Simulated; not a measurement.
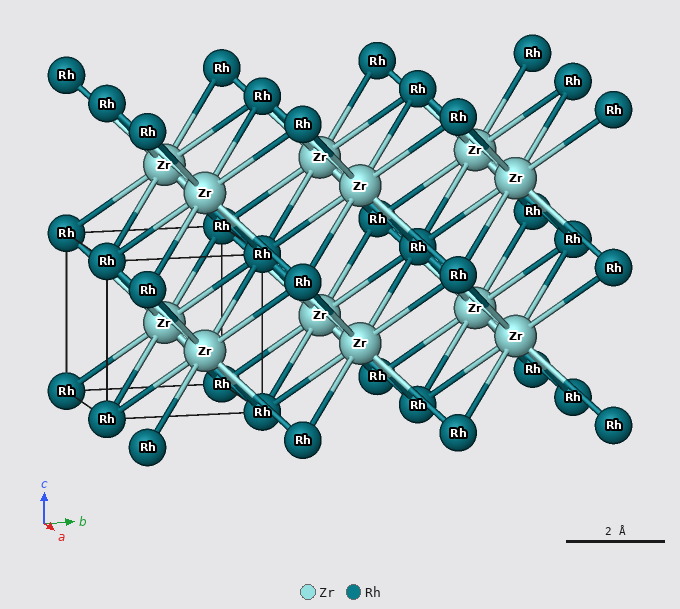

The input geometry (ball-and-stick view of the cell of the calculation, repeated 2 × 3 × 2, seen slightly off an axis). An atom can appear more than once, as a periodic image. Near neighbours in the periodic cell (some may lie outside the picture): Zr has 8 Rh at 2.85 Å; Rh has 8 Zr at 2.85 Å.

## Band-structure calculation of ZrRh

The run: band-structure calculation of ZrRh (Pm-3m, 2 atoms in the cell). Method and program: DFT, LDA, PAW with the program's default frozen-core files, scalar-relativistic, no spin polarisation.

The structure derives from an entry of the Crystallography Open Database. It belongs to a series of runs on one base structure; here: functional lda, PAW files.

Log
```
Zr, Rh: output.efg is read without spin–orbit coupling, which moves field gradients at and beside such atoms by some per cent and up to a factor of two; PAW files take it under magnetization.noncollinear and magnetization.spin_orbit
Engine: dft, aarch64-unknown-linux-gnu
Pseudopotentials: kind: paw
Pseudopotential: Zr, paw, valence charge 12, recommended cutoff 420 eV (normal), Zr.paw
Pseudopotential: Rh, paw, valence charge 17, recommended cutoff 420 eV (normal), Rh.paw
Functional definition: SPW92
  exchange = slater_x
  correlation = pw_c
Crystal: 2 atoms, lattice volume = 35.774 Å³
Basis set: ecut = 420 eV, 739 PW (Γ)
Bands: 19, of which v1, the nominal top of the filled ones, is band 15 counted from 1 (14 counted from 0)
Symmetry: 48 space group operations
Space group: Pm-3m (ITA 221), of the structure as read, at distance tolerance 3.3e-5 Å
k-points: 56 of 1331
Non-local potential: Zr, projectors of the file, l = 0: 3, l = 1: 2, l = 2: 2, l = 3: 2
Non-local potential: Rh, projectors of the file, l = 0: 3, l = 1: 2, l = 2: 2, l = 3: 1
PAW form: soft (Blöchl's): semilocal exchange-correlation on the pseudo side does not see the compensation charge
PAW frozen core: Zr, regenerated for the run's functional, and the local potential with it (the file was generated under x = pbe(κ = 0.804, μ = 0.2195149727645171), c = pbe(β = 0.06672455060314922))
PAW frozen core: Rh, regenerated for the run's functional, and the local potential with it (the file was generated under x = pbe(κ = 0.804, μ = 0.2195149727645171), c = pbe(β = 0.06672455060314922))
PAW one-centre angular grid: Zr, 590 points (default); XC on 64 Gauss nodes
PAW one-centre angular grid: Rh, 590 points (default); XC on 64 Gauss nodes
Initial density: superposition of atomic densities (neutral atoms: chi_scale 0, normalization atom), corrected by the library's trained network
Initial wavefunctions: pseudopotential atomic-orbital guess
Functional: x = slater, c = lda
SCF iter   1: F=—  HF=-10357.561773 eV  |F-HF|=—  |Δ(HF+E_count)|=         —  Δρ=8.21e-3  dr2=1.61e-2  ethr=1.77e-3  ⟨swp⟩=4.3  Hψ=4265  notcnv=0
preconditioner: auto → none  [metal: Δε(μ)=0.080 eV  Ē_g=5.038 eV  σ=0.050 eV  W_gap=0.36  n_scr=6 (ndim 8)  ℏωp=22.4 eV  f_vac=0.000  D(μ)=2.06/eV (n_scr^D=18)  sad-step TF]
SCF iter   2: F=—  HF=-10357.560978 eV  |F-HF|=—  |Δ(HF+E_count)|=   7.95e-4  Δρ=4.56e-3  dr2=4.96e-3  ethr=5.55e-5  ⟨swp⟩=1.3  Hψ=1528  notcnv=0
SCF iter   3: F=—  HF=-10357.560305 eV  |F-HF|=—  |Δ(HF+E_count)|=   6.73e-4  Δρ=4.12e-4  dr2=5.21e-5  ethr=1.71e-5  ⟨swp⟩=1.1  Hψ=1071  notcnv=0
SCF iter   4: F=—  HF=-10357.560306 eV  |F-HF|=—  |Δ(HF+E_count)|=   7.75e-7  Δρ=1.14e-4  dr2=2.28e-6  ethr=1.80e-7  ⟨swp⟩=2.5  Hψ=1679  notcnv=0
iter 5 did not close the SCF: its close was put off for the readings that it lacked (scf_convergence_deferred on its scf_iter line)
SCF iter   5: F=-10357.560306 eV  HF=-10357.560306 eV  |F-HF|=3.30e-9  |Δ(HF+E_count)|=   8.28e-9  Δρ=1.67e-5  dr2=4.29e-8  ethr=7.85e-9  ⟨swp⟩=2.4  Hψ=1688  notcnv=0
SCF iter   6: F=-10357.560306 eV  HF=-10357.560306 eV  |F-HF|=2.61e-9  |Δ(HF+E_count)|=   1.17e-8  Δρ=5.20e-6  dr2=4.09e-9  ethr=1.48e-10  ⟨swp⟩=4.9  Hψ=6085  notcnv=0
SCF 1 converged in 6 iterations: F = -10357.560306 eV  dr2 = 4.09e-9
  greatest PAW one-centre occupation: 1.000 electrons in one spin orbital (limit 2), on the Rh atom at site 1 (counted from 0), in its partial waves of l = 0
```

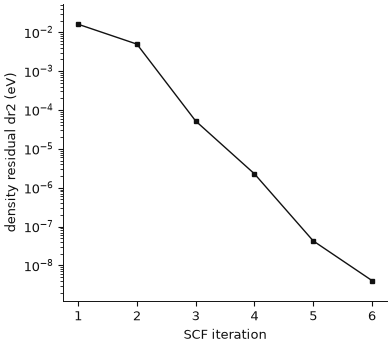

Convergence of the self-consistent field: density residual dr2 against the SCF iteration. The residual falls at every step.

```
NSCF: frozen V_eff on 36 k-points
SCF converged after 6 iterations
Free energy (F): -10357.560306 eV
Harris-Foulkes:  -10357.560306 eV  (|F-HF|=2.61e-9)
Internal energy: -10357.543774 eV  (E = F + TS)
E sigma→0 (E₀):  -10357.552040 eV
Entropy (-TS):   -0.016532 eV (-8.266 meV/atom)
Fermi energy:    17.728938 eV
--- Per-component energies (eV) ---
  E_band       = -220.525938
  E_kinetic    = 907.175528
  E_local      = -2488.180038  (includes V_loc(G=0)·N_el)
  E_nonlocal   = 445.225930
  E_hartree    = 871.527698
  E_xc         = -381.337904
  E_vxc        = -469.077070  (∫ρ·V_xc dr)
  E_paw        = -6313.540467  (= ΣΔE_a)
  E_vpaw       = -358.727154  (= ΣTr[D̂ρ^β])
  E_aug_tail   = 0.000777  (compensation charges beyond the density's cutoff)
  E_ewald      = -3399.408181
  E_core_change = 0.992883  (= ΣΔE_core)
  E_smearing   = -0.016532  (= −TS)
  E_closure    = -0.000000  (closes the sum)
  Σ components = -10357.560306   (vs F -10357.560306, Δ=0.00e0)
--- Forces (eV/Å), atoms counted from 1 ---
  atom   1  Zr     0.00000000     0.00000000    -0.00000000
  atom   2  Rh    -0.00000000     0.00000000     0.00000000
  max |Σ_I F_I| component: 1.26e-29 eV/Å
--- Stress (GPa, compression-positive) ---
      -10.122924      -0.000000      -0.000000
        0.000000     -10.122924       0.000000
        0.000000       0.000000     -10.122924
  P = ⅓ Tr σ = -10.1229 GPa (-101.229 kbar)
--- PAW observables at the nuclei: V_zz in 10²¹ V/m², potentials from the cell's mean, atoms counted from 1 ---
  atom   1  Zr V_zz =    +0.000000   η = 0.0000   by run symmetry: forbidden
            electrostatic potential = -5932.207167 V   contact ρ = 488391.360336 e/Å³
  atom   2  Rh V_zz =    -0.000000   η = 0.0000   by run symmetry: forbidden
            electrostatic potential = -7025.333847 V   contact ρ = 786630.004018 e/Å³
--- Band table (eV; the first three rows and the last of 56) ---
  k-point 0: bands = ["-60.6654", "-31.4301", "-28.6204", "-28.6204", "-28.6204", "-9.3071", "-9.3071", "-9.3071", "10.8142", "12.8617", "12.8617", "15.4530", "15.4530", "15.4530", "18.8049", "18.8049", "21.8545", "21.8545", "21.8545"]
  k-point 1: bands = ["-60.6652", "-31.4285", "-28.6224", "-28.6200", "-28.6200", "-9.3435", "-9.3055", "-9.3055", "10.9776", "12.9340", "12.9787", "15.4390", "15.4390", "15.4895", "18.6558", "18.8620", "21.3698", "21.3698", "21.7726"]
  k-point 2: bands = ["-60.6647", "-31.4244", "-28.6276", "-28.6190", "-28.6190", "-9.4399", "-9.3010", "-9.3010", "11.4466", "13.1448", "13.2971", "15.4067", "15.4067", "15.5912", "18.2442", "18.9827", "20.4508", "20.4508", "21.5513"]
  k-point 55: bands = ["-60.6585", "-31.3297", "-28.6559", "-28.6558", "-28.6558", "-9.6412", "-9.6412", "-9.6398", "14.3822", "14.5167", "14.5167", "15.5457", "15.5457", "15.6216", "16.9479", "16.9479", "22.2038", "22.2038", "23.3587"]
```

File rho_z.tsv
```
# z_ang	rho[e/angstrom^3]
# format = dft-planar-average/11
# lattice	3.295000000	0.000000000	0.000000000
# lattice	0.000000000	3.295000000	0.000000000
# lattice	0.000000000	0.000000000	3.295000000
# sites	2
# site	40	1.647500000	1.647500000	1.647500000
# site	45	0.000000000	0.000000000	0.000000000
0.000000	1.518322e0
0.137292	1.444342e0
0.274583	1.241683e0
0.411875	9.688099e-1
0.549167	7.054062e-1
0.686458	5.148995e-1
0.823750	4.328253e-1
0.961042	4.581689e-1
1.098333	5.532976e-1
1.235625	6.699311e-1
1.372917	7.617630e-1
1.510208	8.077302e-1
1.647500	8.194901e-1
1.784792	8.077302e-1
1.922083	7.617630e-1
2.059375	6.699311e-1
2.196667	5.532976e-1
2.333958	4.581689e-1
2.471250	4.328253e-1
2.608542	5.148995e-1
2.745833	7.054062e-1
2.883125	9.688099e-1
3.020417	1.241683e0
3.157708	1.444342e0
```

File v_z.tsv
```
# z_ang	v_es[eV]	v_tot[eV]
# format = dft-planar-average/11
# xc	lda
# density_cutoff_ev	1680
# datasets	Zr=:simpson_from_first_knot:soft:shift=-1684182	Rh=:simpson_from_first_knot:soft:shift=-1665270
# lattice	3.295000000	0.000000000	0.000000000
# lattice	0.000000000	3.295000000	0.000000000
# lattice	0.000000000	0.000000000	3.295000000
# sites	2
# site	40	1.647500000	1.647500000	1.647500000
# site	45	0.000000000	0.000000000	0.000000000
0.000000	3.340709e0	-1.035115e1
0.137292	3.809266e0	-9.773109e0
0.274583	5.125683e0	-8.148541e0
0.411875	7.039224e0	-5.790848e0
0.549167	9.140475e0	-3.213660e0
0.686458	1.085969e1	-1.111046e0
0.823750	1.154184e1	-2.388243e-1
0.961042	1.076563e1	-1.052353e0
1.098333	8.871587e0	-3.164937e0
1.235625	6.655672e0	-5.675521e0
1.372917	4.706094e0	-7.883155e0
1.510208	3.383320e0	-9.361564e0
1.647500	2.914155e0	-9.878879e0
1.784792	3.383320e0	-9.361564e0
1.922083	4.706094e0	-7.883155e0
2.059375	6.655672e0	-5.675521e0
2.196667	8.871587e0	-3.164937e0
2.333958	1.076563e1	-1.052353e0
2.471250	1.154184e1	-2.388243e-1
2.608542	1.085969e1	-1.111046e0
2.745833	9.140475e0	-3.213660e0
2.883125	7.039224e0	-5.790848e0
3.020417	5.125683e0	-8.148541e0
3.157708	3.809266e0	-9.773109e0
```

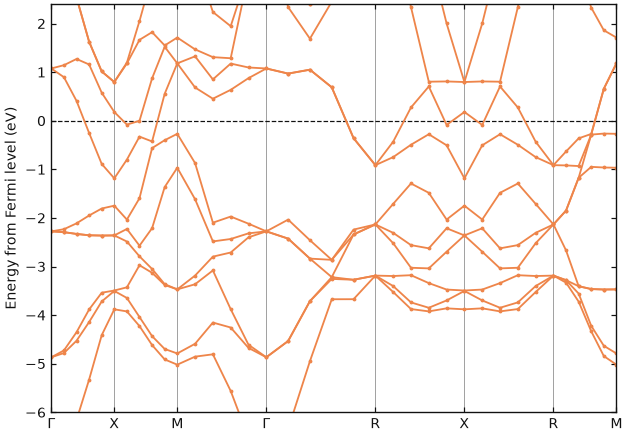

Band structure along Γ–X–M–Γ–R–X–R–M, with energies from the Fermi level. Bands cross the Fermi level: a metal at this level of theory.

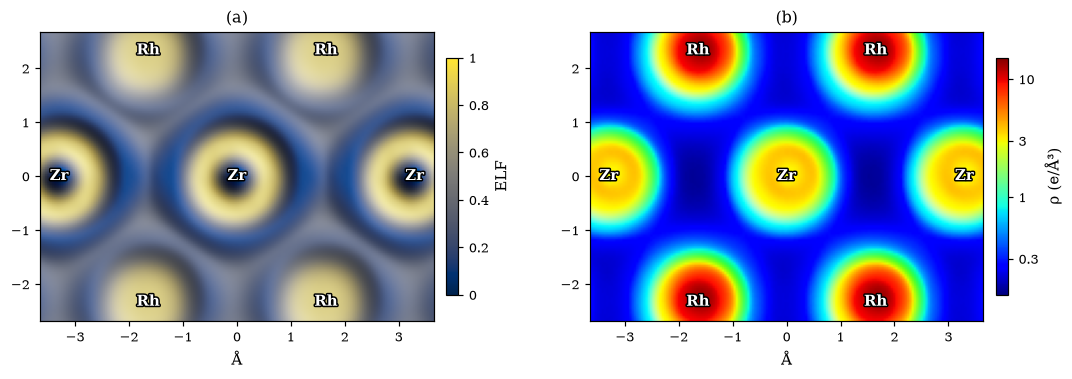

(a) ELF; (b) valence pseudo-density on the (101) plane of the conventional cell. Atoms in the plane: Zr and Rh. Zr–Rh (2.85 Å): ρ at the midpoint is about 0.28 e/Å³; the ELF is about 0.25 at the midpoint; no shared electron pair. Away from the nuclei the density in this plane falls to 0.15 e/Å³ at its lowest. The strong features right at Zr and Rh lie inside the PAW spheres (semicore, d or f shells) and say nothing about bonding. The fields are those of the smooth PAW valence density.

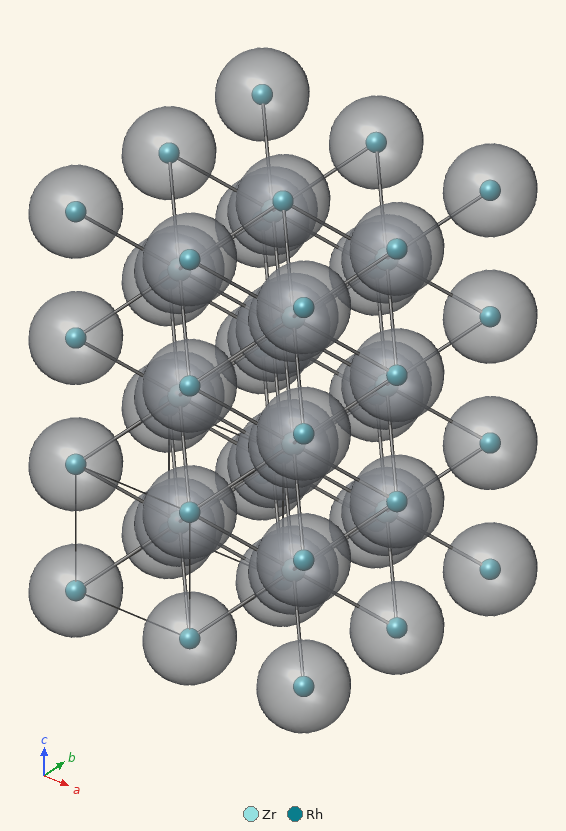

Isosurface of the valence pseudo-density at 0.6 e/Å³ (grey), seen at an oblique angle. Sticks mark near contacts. The outline is the cell set on symmetry axes. At this value the density breaks into separate islands; it holds about 75 % of the electrons treated as valence (semicore included). It is pinched off along the Zr–Rh (2.85 Å) contacts. On the grid the lowest density along these lines, outside the cores, is 0.27 e/Å³ (Zr–Rh, 2.85 Å).

This output came from the following input.

Input file
```yaml
crystal:
  lattice:
    - [3.295, 0.0, 0.0]
    - [0.0, 3.295, 0.0]
    - [0.0, 0.0, 3.295]
  atoms:
    - { symbol: Zr, position: [0.5, 0.5, 0.5] }
    - { symbol: Rh, position: [0.0, 0.0, 0.0] }
kpoints:
  mp_grid: { grid: [11, 11, 11] }
  band_path:
    path:
      - [0.0, 0.0, 0.0]
      - [0.0, 0.5, 0.0]
      - [0.5, 0.5, 0.0]
      - [0.0, 0.0, 0.0]
      - [0.5, 0.5, 0.5]
      - [0.0, 0.5, 0.0]
      - [0.5, 0.5, 0.5]
      - [0.5, 0.5, 0.0]
    npoints: 5
scf:
  occupations: { method: fermi_dirac, width: 0.05 }
hamiltonian:
  xc: lda
  pseudopotentials: { kind: paw }
output:
  forces: true
  stress: true
  eigenvalues: true
  efg: { contact_densities: true }
  write_density: true
  write_potential: true
  elf: true
  volumetric_format: npy
```

Launch command:
```bash
dft run input.yaml --threads 1 --pin off --max-ram 2048MiB --backend cpu --events-out ev --progress --plain --runs-dir out
```

Summary

```csv
quantity,value
outcome,converged
space group (tolerance 0.01 Å),Pm-3m (221)
electrons treated,29
free energy,−10357.5603 eV
Fermi energy,17.729 eV
pressure,−10.12 GPa
field gradient V_zz (10²¹ V/m²),zero at all sites
electronic character,metal
largest force (length of the vector),under 0.001 eV/Å
hardware,"1 thread of Arm Neoverse V1, 24 GiB of memory available, shared host"
wall time,4.8 s
peak memory,0.37 GiB
```

Remarks

The program warns: the field gradients leave out spin–orbit coupling. The cell is under a tension of 10.1 GPa at this level, so it is not at its equilibrium volume.
